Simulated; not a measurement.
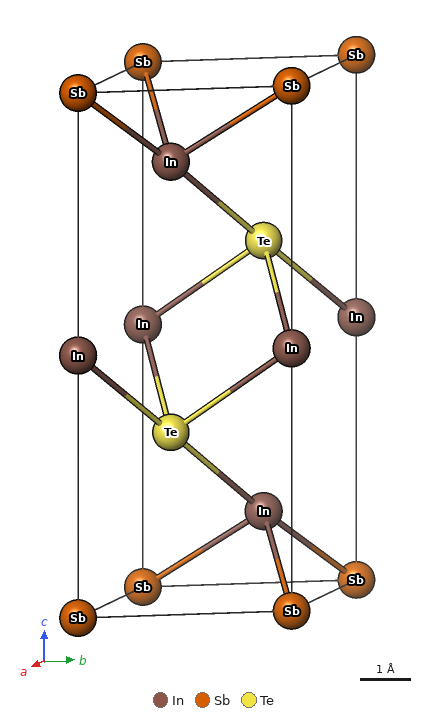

Shown here is a ball-and-stick view of the crystal, taken slightly off an axis. The lines enclose the conventional unit cell; boundary atoms appear with their images. Cell: a = 4.42 Å, b = 4.42 Å, c = 10.72 Å, α = 90.00°, β = 90.00°, γ = 120.00°.

The cell started as a structure listed in the Materials Project. Earlier steps of the study may have refined or changed the cell and positions. It was run through an electronic-structure code as a DFT input.

What can be read from this drawing?

It has the composition In₃SbTe₂. It takes space group P-3m1 (No. 164) on a primitive hexagonal lattice. Counting shared atoms by their share gives 3 In, 1 Sb, 2 Te, or 6 atoms. Sb sits among six In in an octahedral arrangement at about 3.0 Å. Te is coordinated by six In in an octahedral arrangement at about 3.1 Å. In takes two kinds of site: 1b with six Te in an octahedral arrangement at about 3.1 Å; 2d with three Sb and three Te in an octahedral arrangement (about 3.0 Å to Sb, 3.2 Å to Te). The bonds build a three-dimensional framework.

All computed values are from DFT PBE, scalar-relativistic, plane waves, PAW. Settings: plane-wave cutoff 420 eV, k-grid 9×9×4, Gaussian smearing of 0.1 eV, no spin polarisation.

How large a gap does the method give, if there is one?

No gap: in this calculation bands cross the Fermi level.

List the Bader charges.

In +0.53 to +0.61 e; Sb -0.46 e; Te -0.60 e.

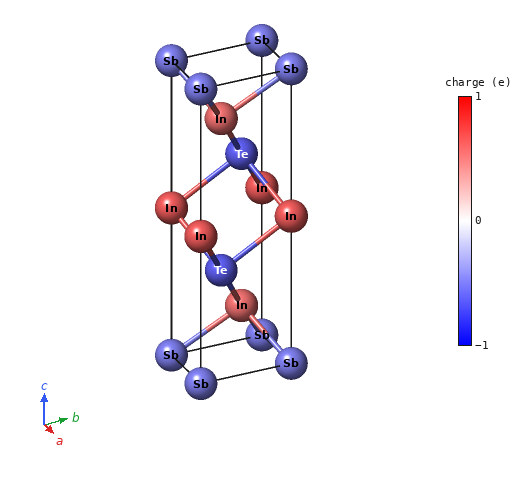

The atoms coloured by those charges. The run's cell of 6 atoms is drawn.

Are forces and stress small enough to call this relaxed?

Yes. All forces vanish to within 0.01 eV/Å. The pressure is 0.0 GPa, close to zero.

Cost: the PBE single point behind this (6 atoms in its input) took 2.3 min on one thread of Arm Neoverse V2. The command was `dft run input.yaml --threads 1 --pin off --max-ram 2560MiB --backend cpu --events-out ev --progress --plain --runs-dir out`. The host was shared, so the time is rough. The program was a development build.
